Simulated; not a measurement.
Geometry relaxation of SiC (part 1 of 2)

- system: SiC (slab, 6 atoms in the cell)
- method: DFT, PBEsol, plane waves, PAW, no spin polarisation

The structure derives from an entry of the Crystallography Open Database. The input holds or restrains some coordinates.

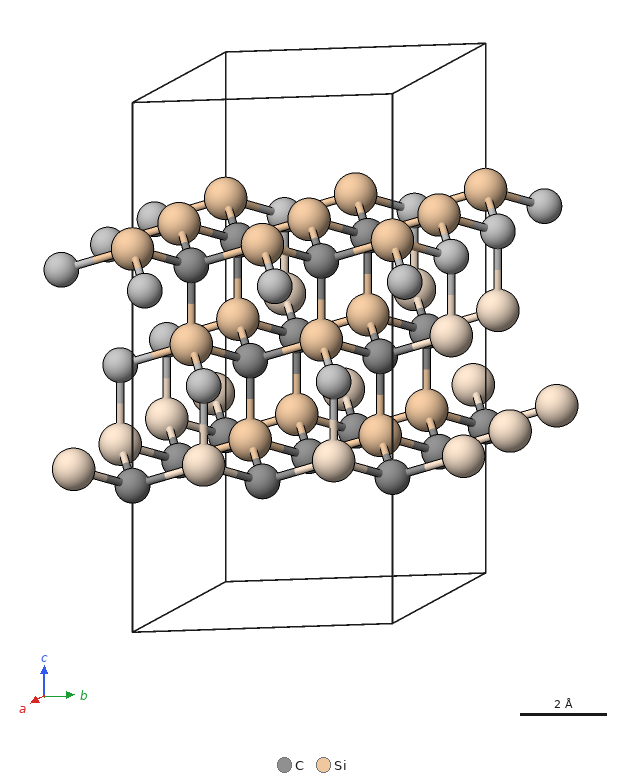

Fig. 1: The starting structure (ball-and-stick view of the 2 × 2 repeat of the cell, with the vacuum cut short, seen slightly off an axis; neighbours outside the cell are drawn fainter). An atom can appear more than once, as a periodic image. Near neighbours in the periodic cell (some may lie outside the picture): C has 3 Si at 1.89 Å; Si has 4 C at 1.89 Å; C has 4 Si at 1.89 Å; Si has 3 C at 1.89 Å.

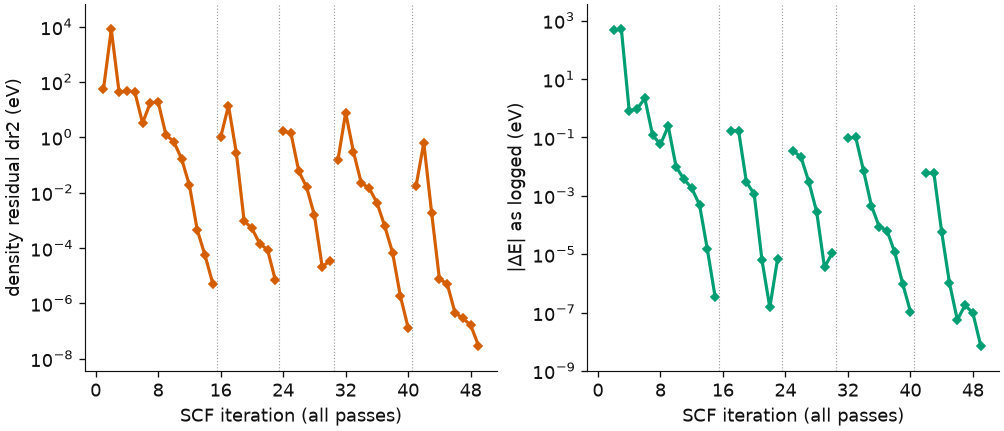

Fig. 2: Convergence of the self-consistent field: density residual dr2 and size of the energy change against the SCF iteration. The dotted lines part the SCF passes of the relaxation: geometry steps, rejected trials and re-solves on a re-selected basis. The 5 passes take 7 to 15 iterations each, 49 in all.

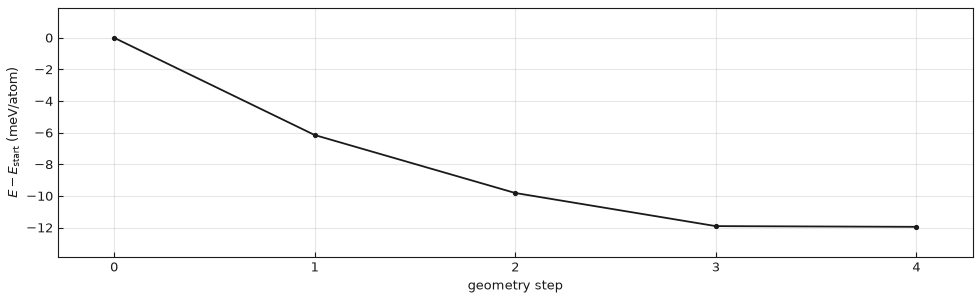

Fig. 3: Progress of the restrained relaxation, step by step (the first geometry is step 0 here and step 1 in the log).

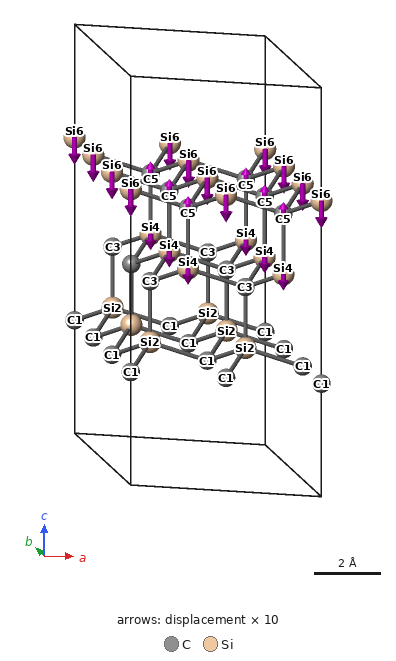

Fig. 4: The starting structure with the displacements as pink arrows, magnified 10 times (ball-and-stick view of the 2 × 3 repeat of the cell, with the vacuum cut short, seen slightly off an axis). After 4 geometry steps the energy has fallen by 12.0 meV per atom. The largest force component left free by the constraints goes from 1.2 to 0.0097 eV/Å. The atom that moves furthest is Si6 (0.085 Å). Largest moves by element: Si 0.085 Å, C 0.036 Å. The cell stays as it was. Among the contacts that change: Si4–C5 1.886 → 1.973 Å, C5–Si6 1.886 → 1.850 Å, C3–Si4 1.886 → 1.870 Å. Among the angles that change: Si4–C5–Si6 109.5° → 105.9°, Si6–C5–Si6 109.5° → 112.8°, C5–Si6–C5 109.5° → 112.8°. (Atoms are counted from 1 in the order of the input.)

These pictures come from the run below.

**Input**
```yaml
crystal:
  lattice:
    - [3.0806203182, 0.0, 0.0]
    - [-1.5403101591, 2.667895455, 0.0]
    - [0.0, 0.0, 22.6594609031]
  atoms:
    - { symbol: C, position: [0.0, 0.0, 0.3751192509] }
    - { symbol: Si, position: [0.3333333333, 0.6666666667, 0.4028705285] }
    - { symbol: C, position: [0.3333333333, 0.6666666667, 0.4861243612] }
    - { symbol: Si, position: [0.6666666667, 0.3333333333, 0.5138756388] }
    - { symbol: C, position: [0.6666666667, 0.3333333333, 0.5971294715] }
    - { symbol: Si, position: [0.0, 0.0, 0.6248807491] }
basis:
  ecutwfc: 420
  xc_grid: 4
kpoints:
  mp_grid: { grid: [9, 9, 1] }
hamiltonian:
  xc: pbesol
scf:
  occupations: { method: gaussian, width: 0.05 }
  initial_density: { chi_scale: 0.0 }
output:
  forces: true
  eigenvalues: true
relax:
  adjacent_minimum: "off"
  f_tol: 0.03
  max_steps: 70
  constraints: [{ sites: [0, 1, 2] }]
efield:
  axis: 3
  dipole_correction: true
  ramp_width: 0.04
```

Run as:
```bash
dft run input.yaml --threads 2 --pin off --max-ram 5120MiB --backend cpu --events-out ev --progress --plain --runs-dir out
```

**The program's output**
```
Engine: dft, x86_64-unknown-linux-gnu
Pseudopotentials: kind: paw
Pseudopotential: C, paw, valence charge 4, recommended cutoff 420 eV (normal), C.paw
Pseudopotential: Si, paw, valence charge 4, recommended cutoff 420 eV (normal), Si.paw
Functional definition: PBEsol
  exchange = pbesol_x
  correlation = pbesol_c
Crystal: 6 atoms, lattice volume = 186.233 Å³
Basis set: ecut = 420 eV, 3603 PW (Γ), exchange–correlation on 96×96×640 points (64 copies of the dense FFT grid, shifted against one another)
Bands: 18, of which v1, the nominal top of the filled ones, is band 12 counted from 1 (11 counted from 0)
Symmetry: 6 space group operations
Space group: P3m1 (ITA 156), of the structure as read, at distance tolerance 5.7e-5 Å
k-points: 12 of 81 (time reversal used)
Non-local potential: C, projectors of the file, l = 0: 2, l = 1: 2, l = 2: 1
Non-local potential: Si, projectors of the file, l = 0: 2, l = 1: 2, l = 2: 2
PAW form: soft (Blöchl's): semilocal exchange-correlation on the pseudo side does not see the compensation charge
PAW frozen core: C, regenerated for the run's functional, and the local potential with it (the file was generated under x = pbe(κ = 0.804, μ = 0.2195149727645171), c = pbe(β = 0.06672455060314922))
PAW frozen core: Si, regenerated for the run's functional, and the local potential with it (the file was generated under x = pbe(κ = 0.804, μ = 0.2195149727645171), c = pbe(β = 0.06672455060314922))
PAW one-centre angular grid: C, 110 points (default); XC on 64 Gauss nodes
PAW one-centre angular grid: Si, 110 points (default); XC on 64 Gauss nodes
Initial density: superposition of atomic densities (chi_scale 0, normalization cell)
Initial wavefunctions: pseudopotential atomic-orbital guess
Functional: x = pbesol(κ = 0.804, μ = 0.12345679012345678), c = pbesol(β = 0.046)
SCF iter   1: F=—  HF=-2608.692278 eV  |F-HF|=—  |Δ(HF+E_count)|=         —  Δρ=9.03e-2  dr2=5.59e1  ethr=3.10e-3  p=0.001 e·Å  D=5.23e-4 V/Å  ΔV_dip=-0.01 eV  dr2_dipole=1.77e1  V_vac-E_F(+/−)=8.06/8.07 eV  ⟨swp⟩=9.7  Hψ=1720  notcnv=0  defer=4
efield: sawtooth ramp at fractional position 0.9800 (placed from the atoms, in the widest stretch of the axis that holds none; the zero of the levels goes with the place), width 0.0400; the density the first Hamiltonian is built on has a dipole p = 0.001 e·Å; the dipole correction subtracts the counter field D = 5.23e-4 V/Å, which shifts the + side's vacuum level by -0.01 eV against the − side's; the planar-averaged density in the ramp window peaks in size at 7.3e-8 e/Å³
preconditioner: auto → none  [insulator: Δε(μ)=2.235 eV  Ē_g=11.888 eV  σ=0.050 eV  W_gap=1.00  n_scr=12 (ndim 8)  ℏωp=13.3 eV  f_vac=0.565  D(μ)=0.00/eV (n_scr^D=0)  ε∞_Penn≈2.3]
SCF iter   2: F=—  HF=-3100.895878 eV  |F-HF|=—  |Δ(HF+E_count)|=    4.92e2  Δρ=2.90e-1  dr2=7.91e3  ethr=3.10e-3  p=3.021 e·Å  D=2.94e0 V/Å  ΔV_dip=-66.52 eV  dr2_dipole=6.63e3  V_vac-E_F(+/−)=-11.36/55.16 eV  ⟨swp⟩=29.7  Hψ=5721  notcnv=0  defer=51  recentre
preconditioner: auto → LDOS  [metal: Δε(μ)=0.035 eV  Ē_g=12.029 eV  σ=0.050 eV  W_gap=0.34  n_scr=12 (ndim 8)  ℏωp=13.2 eV  f_vac=0.581  D(μ)=4.38/eV (n_scr^D=14)  β→1.0]
SCF iter   3: F=—  HF=-2605.973760 eV  |F-HF|=—  |Δ(HF+E_count)|=    4.95e2  Δρ=7.37e-2  dr2=4.21e1  ethr=3.10e-3  p=0.059 e·Å  D=5.74e-2 V/Å  ΔV_dip=-1.30 eV  dr2_dipole=1.36e1  V_vac-E_F(+/−)=7.35/8.64 eV  ⟨swp⟩=13.4  Hψ=2426  notcnv=0  defer=25
SCF iter   4: F=—  HF=-2605.158829 eV  |F-HF|=—  |Δ(HF+E_count)|=   8.15e-1  Δρ=6.57e-2  dr2=4.66e1  ethr=3.10e-3  p=0.087 e·Å  D=8.46e-2 V/Å  ΔV_dip=-1.92 eV  dr2_dipole=1.67e1  V_vac-E_F(+/−)=7.68/9.62 eV  ⟨swp⟩=9.0  Hψ=734  notcnv=0  defer=24
SCF iter   5: F=—  HF=-2604.228372 eV  |F-HF|=—  |Δ(HF+E_count)|=   9.30e-1  Δρ=5.11e-2  dr2=4.47e1  ethr=3.10e-3  p=0.154 e·Å  D=1.50e-1 V/Å  ΔV_dip=-3.39 eV  dr2_dipole=1.84e1  V_vac-E_F(+/−)=5.77/9.17 eV  ⟨swp⟩=6.4  Hψ=692  notcnv=0  defer=19
SCF iter   6: F=—  HF=-2602.063055 eV  |F-HF|=—  |Δ(HF+E_count)|=    2.17e0  Δρ=2.04e-2  dr2=3.28e0  ethr=3.10e-3  p=0.196 e·Å  D=1.90e-1 V/Å  ΔV_dip=-4.32 eV  dr2_dipole=1.46e0  V_vac-E_F(+/−)=3.55/7.84 eV  ⟨swp⟩=8.1  Hψ=753  notcnv=0  defer=18
SCF iter   7: F=—  HF=-2602.180713 eV  |F-HF|=—  |Δ(HF+E_count)|=   1.18e-1  Δρ=2.49e-2  dr2=1.79e1  ethr=3.10e-3  p=0.137 e·Å  D=1.33e-1 V/Å  ΔV_dip=-3.01 eV  dr2_dipole=7.62e0  V_vac-E_F(+/−)=3.62/6.60 eV  ⟨swp⟩=7.1  Hψ=623  notcnv=0  defer=14  recentre
SCF iter   8: F=—  HF=-2602.123291 eV  |F-HF|=—  |Δ(HF+E_count)|=   5.74e-2  Δρ=2.38e-2  dr2=1.87e1  ethr=3.10e-3  p=0.131 e·Å  D=1.27e-1 V/Å  ΔV_dip=-2.88 eV  dr2_dipole=8.79e0  V_vac-E_F(+/−)=4.10/6.98 eV  ⟨swp⟩=6.0  Hψ=437  notcnv=0  defer=13
SCF iter   9: F=—  HF=-2601.882694 eV  |F-HF|=—  |Δ(HF+E_count)|=   2.41e-1  Δρ=7.14e-3  dr2=1.22e0  ethr=3.10e-3  p=0.119 e·Å  D=1.15e-1 V/Å  ΔV_dip=-2.61 eV  dr2_dipole=5.03e-1  V_vac-E_F(+/−)=4.04/6.64 eV  ⟨swp⟩=4.5  Hψ=397  notcnv=0  defer=12
SCF iter  10: F=—  HF=-2601.872844 eV  |F-HF|=—  |Δ(HF+E_count)|=   9.85e-3  Δρ=4.88e-3  dr2=7.05e-1  ethr=3.10e-3  p=0.107 e·Å  D=1.04e-1 V/Å  ΔV_dip=-2.35 eV  dr2_dipole=3.43e-1  V_vac-E_F(+/−)=4.32/6.66 eV  ⟨swp⟩=2.0  Hψ=227  notcnv=0  defer=14
SCF iter  11: F=—  HF=-2601.869146 eV  |F-HF|=—  |Δ(HF+E_count)|=   3.70e-3  Δρ=2.35e-3  dr2=1.66e-1  ethr=2.94e-3  p=0.100 e·Å  D=9.70e-2 V/Å  ΔV_dip=-2.20 eV  dr2_dipole=8.05e-2  V_vac-E_F(+/−)=4.41/6.60 eV  ⟨swp⟩=1.2  Hψ=224  notcnv=0  defer=12
SCF iter  12: F=—  HF=-2601.867323 eV  |F-HF|=—  |Δ(HF+E_count)|=   1.82e-3  Δρ=7.72e-4  dr2=1.87e-2  ethr=6.92e-4  p=0.096 e·Å  D=9.31e-2 V/Å  ΔV_dip=-2.11 eV  dr2_dipole=9.27e-3  V_vac-E_F(+/−)=4.44/6.55 eV  ⟨swp⟩=2.1  Hψ=256  notcnv=0  defer=13
SCF iter  13: F=—  HF=-2601.866831 eV  |F-HF|=—  |Δ(HF+E_count)|=   4.92e-4  Δρ=1.21e-4  dr2=4.52e-4  ethr=7.80e-5  p=0.094 e·Å  D=9.10e-2 V/Å  ΔV_dip=-2.06 eV  dr2_dipole=2.39e-4  V_vac-E_F(+/−)=4.46/6.52 eV  ⟨swp⟩=2.0  Hψ=297  notcnv=0  defer=13
SCF iter  14: F=—  HF=-2601.866816 eV  |F-HF|=—  |Δ(HF+E_count)|=   1.48e-5  Δρ=4.66e-5  dr2=5.44e-5  ethr=1.88e-6  p=0.093 e·Å  D=9.04e-2 V/Å  ΔV_dip=-2.05 eV  dr2_dipole=2.89e-5  V_vac-E_F(+/−)=4.46/6.51 eV  ⟨swp⟩=1.8  Hψ=255  notcnv=0  defer=13
SCF iter  15: F=-2601.866810 eV  HF=-2601.866817 eV  |F-HF|=6.81e-6  |Δ(HF+E_count)|=   3.42e-7  Δρ=1.65e-5  dr2=5.08e-6  ethr=9.38e-8  p=0.093 e·Å  D=9.02e-2 V/Å  ΔV_dip=-2.04 eV  dr2_dipole=2.07e-6  V_vac-E_F(+/−)=4.47/6.51 eV  ⟨swp⟩=24.8  Hψ=2658  notcnv=0
SCF 1 converged in 15 iterations: F = -2601.866810 eV  dr2 = 5.08e-6
  greatest PAW one-centre occupation: 0.664 electrons in one spin orbital (limit 2), on the C atom at site 0 (counted from 0), in its partial waves of l = 0
relax step   1: F+E_penalty+E_count = -2601.86681002 eV  Δ(F+E_penalty+E_count) = +0.000e0 eV  max|allowed force component| = 1.232e0 eV/Å  Δτ_max = 0.0000 Å  (15 SCF iters, dr2 threshold 2.25e-5 eV, accepted)
Initial density: handed on by an earlier stage of this run
Initial wavefunctions: those handed on with the density
SCF iter   1: F=—  HF=-2601.915156 eV  |F-HF|=—  |Δ(HF+E_count)|=         —  Δρ=5.90e-3  dr2=1.01e0  ethr=3.10e-3  p=0.093 e·Å  D=9.02e-2 V/Å  ΔV_dip=-2.04 eV  dr2_dipole=4.65e-1  V_vac-E_F(+/−)=4.46/6.51 eV  ⟨swp⟩=3.1  Hψ=532  notcnv=0  defer=15
efield: sawtooth ramp at fractional position 0.9800 (handed on by an earlier solve), width 0.0400; the density the first Hamiltonian is built on has a dipole p = 0.093 e·Å; the dipole correction subtracts the counter field D = 9.02e-2 V/Å, which shifts the + side's vacuum level by -2.04 eV against the − side's; the planar-averaged density in the ramp window peaks in size at 1.7e-7 e/Å³
preconditioner: auto → LDOS  [metal: Δε(μ)=0.038 eV  Ē_g=10.518 eV  σ=0.050 eV  W_gap=0.37  n_scr=12 (ndim 8)  ℏωp=13.3 eV  f_vac=0.579  D(μ)=2.83/eV (n_scr^D=10)  β→1.0]
SCF iter   2: F=—  HF=-2602.078679 eV  |F-HF|=—  |Δ(HF+E_count)|=   1.64e-1  Δρ=2.09e-2  dr2=1.40e1  ethr=3.10e-3  p=0.132 e·Å  D=1.28e-1 V/Å  ΔV_dip=-2.90 eV  dr2_dipole=6.60e0  V_vac-E_F(+/−)=3.74/6.64 eV  ⟨swp⟩=1.7  Hψ=328  notcnv=0  defer=17  recentre
SCF iter   3: F=—  HF=-2601.907798 eV  |F-HF|=—  |Δ(HF+E_count)|=   1.71e-1  Δρ=3.22e-3  dr2=2.82e-1  ethr=3.10e-3  p=0.096 e·Å  D=9.37e-2 V/Å  ΔV_dip=-2.12 eV  dr2_dipole=1.31e-1  V_vac-E_F(+/−)=4.39/6.52 eV  ⟨swp⟩=2.5  Hψ=282  notcnv=0  defer=15
SCF iter   4: F=—  HF=-2601.904840 eV  |F-HF|=—  |Δ(HF+E_count)|=   2.96e-3  Δρ=4.71e-4  dr2=9.67e-4  ethr=1.18e-3  p=0.100 e·Å  D=9.71e-2 V/Å  ΔV_dip=-2.20 eV  dr2_dipole=2.12e-4  V_vac-E_F(+/−)=4.34/6.54 eV  ⟨swp⟩=1.2  Hψ=297  notcnv=0  defer=15
SCF iter   5: F=—  HF=-2601.903704 eV  |F-HF|=—  |Δ(HF+E_count)|=   1.14e-3  Δρ=2.10e-4  dr2=5.11e-4  ethr=4.03e-6  p=0.100 e·Å  D=9.76e-2 V/Å  ΔV_dip=-2.21 eV  dr2_dipole=1.21e-4  V_vac-E_F(+/−)=4.34/6.55 eV  ⟨swp⟩=2.2  Hψ=402  notcnv=0  defer=15
SCF iter   6: F=—  HF=-2601.903698 eV  |F-HF|=—  |Δ(HF+E_count)|=   6.18e-6  Δρ=1.47e-4  dr2=1.45e-4  ethr=2.13e-6  p=0.100 e·Å  D=9.76e-2 V/Å  ΔV_dip=-2.21 eV  dr2_dipole=3.77e-5  V_vac-E_F(+/−)=4.34/6.55 eV  ⟨swp⟩=1.0  Hψ=202  notcnv=0  defer=15
SCF iter   7: F=-2601.903590 eV  HF=-2601.903697 eV  |F-HF|=1.08e-4  |Δ(HF+E_count)|=   1.49e-7  Δρ=8.93e-5  dr2=8.68e-5  ethr=3.96e-7  p=0.101 e·Å  D=9.78e-2 V/Å  ΔV_dip=-2.22 eV  dr2_dipole=3.75e-5  V_vac-E_F(+/−)=4.34/6.55 eV  ⟨swp⟩=13.0  Hψ=1460  notcnv=0
SCF iter   8: F=-2601.903697 eV  HF=-2601.903704 eV  |F-HF|=7.02e-6  |Δ(HF+E_count)|=   7.04e-6  Δρ=3.14e-5  dr2=6.91e-6  ethr=3.62e-7  p=0.101 e·Å  D=9.79e-2 V/Å  ΔV_dip=-2.22 eV  dr2_dipole=2.71e-6  V_vac-E_F(+/−)=4.34/6.55 eV  ⟨swp⟩=8.8  Hψ=996  notcnv=0
SCF 2 converged in 8 iterations: F = -2601.903697 eV  dr2 = 6.91e-6
  greatest PAW one-centre occupation: 0.663 electrons in one spin orbital (limit 2), on the C atom at site 0 (counted from 0), in its partial waves of l = 0
relax step   2: F+E_penalty+E_count = -2601.90369741 eV  Δ(F+E_penalty+E_count) = -3.689e-2 eV  max|allowed force component| = 8.982e-1 eV/Å  Δτ_max = 0.0423 Å  (8 SCF iters, dr2 threshold 9.49e-5 eV, accepted)
```
